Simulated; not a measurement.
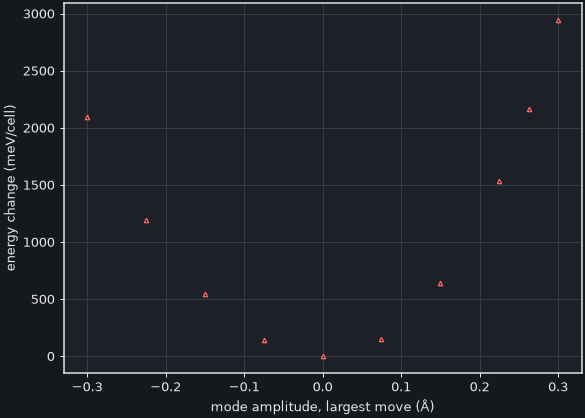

The figure shows the energy change against mode amplitude for AlGa₃N₄, space group Pm (No. 6).

Starting cell:
```xyz
8
Lattice="5.1424 0.0000 0.0001 0.0000 3.1650 0.0000 -0.0036 0.0000 5.4785" Properties=species:S:1:pos:R:3 pbc="T T T"
Al    0.0007    1.5825    3.6561
Ga    2.5654    1.5825    1.8349
Ga    2.5632    0.0000    4.5557
Ga    5.1410    0.0000    0.9105
N     0.6142    1.5825    1.8632
N     0.6020    0.0000    4.5273
N     3.1899    0.0000    0.9107
N     3.2436    1.5825    3.6559
```

Displacement pattern for amplitude 1 (x, y, z for each atom, in the order of the cell):
| atom | x | y | z |
| --- | --- | --- | --- |
| Al1 | 0.24 | 0.00 | −0.12 |
| Ga2 | 0.03 | 0.00 | −0.01 |
| Ga3 | −0.02 | 0.00 | 0.00 |
| Ga4 | −0.04 | 0.00 | −0.01 |
| N5 | −0.22 | 0.00 | 0.98 |
| N6 | 0.04 | 0.00 | −0.68 |
| N7 | 0.20 | 0.00 | 0.40 |
| N8 | −0.31 | 0.00 | −0.37 |

Method: a normal mode of the cell frozen into a crystal at growing amplitude, by plane-wave density functional theory with PAW datasets, free energies less that of the undisturbed cell, pressure positive in compression; scalar-relativistic. Level: PBEsol, no spin polarisation.

- wave cutoff: 420 eV
- k mesh: 6×8×6
- occupations: Gaussian
- smearing width: 0.05 eV
- k shift: (0, 0, 0) (mesh steps)
- start: relaxed

From this curve and the settings, what does the calculation give for the force along the mode, pressure and gap on the k mesh at the same points?

The force along the mode falls from 13.7 eV/Å at mode amplitude −0.3000 Å to −22.9 eV/Å at 0.3000 Å, and changes sign near 0.000 Å. The pressure goes from 7.3 GPa at mode amplitude −0.3000 Å to 10.2 GPa at 0.3000 Å, not monotonically, with a low of 0.0 GPa at 0.0000 Å. The gap on the k mesh stays open and runs from 1.963 eV at mode amplitude −0.3000 Å to 1.868 eV at 0.3000 Å, with its largest value, 2.359 eV, at 0.0000 Å.

| mode amplitude, largest move (Å) | force along the mode (eV/Å) | pressure (GPa) | gap on the k mesh (eV) |
| --- | --- | --- | --- |
| −0.3000 | 13.7 | 7.3 | 1.963 |
| −0.2250 | 10.4 | 4.2 | 2.120 |
| −0.1500 | 7.1 | 1.9 | 2.249 |
| −0.0750 | 3.7 | 0.5 | 2.331 |
| 0.0000 | 0.0 | 0.0 | 2.359 |
| 0.0750 | −4.1 | 0.6 | 2.345 |
| 0.1500 | −9.0 | 2.3 | 2.280 |
| 0.2250 | −15.1 | 5.4 | 2.102 |
| 0.2625 | −18.7 | 7.6 | 1.991 |
| 0.3000 | −22.9 | 10.2 | 1.868 |

Timing: 10 of the runs behind this (PBEsol single point; inputs of 8 atoms) took 12 to 49 s of wall time each (median 13 s), on 2 threads of AMD EPYC 7R43 (Zen 3) or Intel Xeon at 2.5 GHz (Skylake/Cascade Lake). Launch command: `dft run input.yaml --threads 2 --pin off --max-ram 5120MiB --backend cpu --events-out ev --progress --plain --runs-dir out`. The hosts were shared, so the times are rough. The program was a development build.
